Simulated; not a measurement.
The compound is GeO2 (space group P3_121, No. 152), taken as the end point of a relaxation with the program, DFT PBE, scalar-relativistic, plane waves, PAW.

```xyz
9
Lattice="5.0919 0.0000 0.0000 -2.5459 4.4097 0.0000 0.0000 0.0000 5.7682" Properties=species:S:1:pos:R:3 pbc="T T T"
Ge    2.3199    0.0000    1.9227
Ge   -1.1599    2.0091    3.8455
Ge    1.3860    2.4006    0.0000
O     1.2638    1.3152    1.3954
O     3.3210    0.4368    3.3182
O     3.0531    2.6576    5.2409
O     0.5071    1.7521    4.3728
O    -1.2822    3.0945    2.4501
O     0.7750    3.9728    0.5273
```

Bonds are taken as Ge–O below 2 Å; no other contact counts. The graph is simplified in the usual way: terminal and isolated atoms are pruned, two-connected atoms become edges.

What net does this leave?

The result is a uninodal 4-connected, three-periodic net: Ge is a 4-connected node. O becomes part of the edges. It is the qtz net, known from quartz. It is a single net, without interpenetration.

```csv
node,links,point symbol,coordination sequence
Ge,4,6⁴·8²,4 12 30 52 80 116 156 204
```

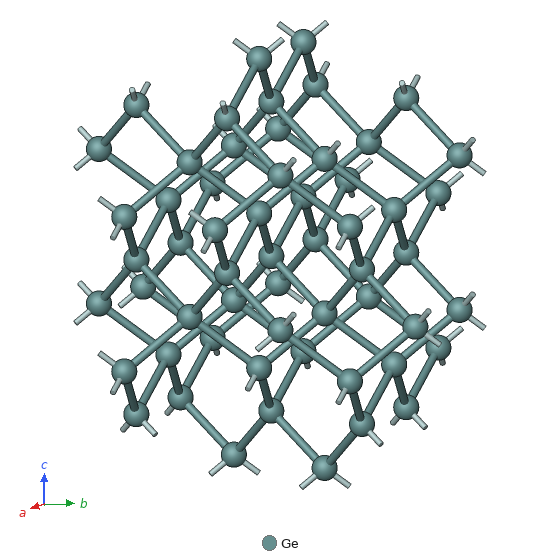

Nodes are coloured by element. Edges to nodes outside the piece are drawn as stubs.

Time and hardware: a run of the PBE cell relaxation behind this (9 atoms in its input) took 61 s of wall time on 2 threads of Arm Neoverse V1, with a peak memory of 0.43 GiB. Launch command: `dft run input.yaml --threads 2 --pin off --max-ram 5120MiB --backend cpu --events-out ev --progress --plain --runs-dir out`. The host was shared, so the time is rough. The program was a development build.
